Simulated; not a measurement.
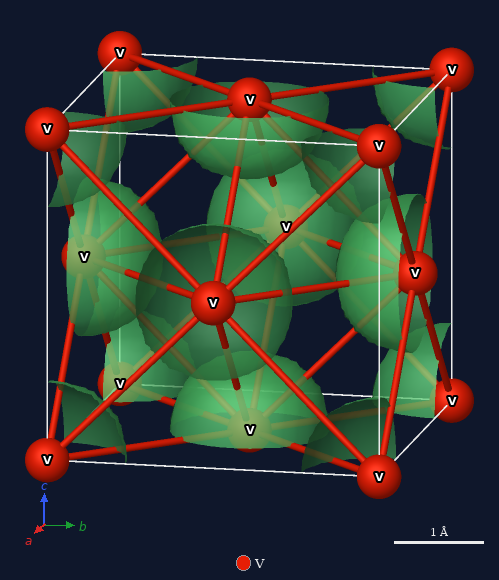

V. Isosurface of the valence electron density at 0.6 e/Å³ (green), seen slightly off an axis. Sticks mark near contacts.

Space group Fm-3m; the program warned that a starting moment wasn't kept; spin-polarised, but the moments vanished.

Theory: DFT, PBE, PAW with the program's default frozen-core files, scalar-relativistic.

In a PAW calculation such maps are meaningful between the atoms, not at the nuclei.

**How is the density connected at this value?**

At this value the density breaks into separate islands; it holds about 75 % of the electrons treated as valence (semicore included). It bridges none of the near contacts. It is pinched off along the shortest V–V (2.70 Å) contacts. On the grid the lowest density along these lines, outside the cores, is 0.26 e/Å³ (V–V, 2.70 Å).

**Does the calculation give a band gap?**

It has no gap at the Fermi level in this calculation.

Cost: the run behind this took 7.2 s (wall time) on one thread of Intel Xeon 6975P-C (Granite Rapids), with a peak memory of 0.38 GiB. The host was shared, so the time is rough. The program was a development build.
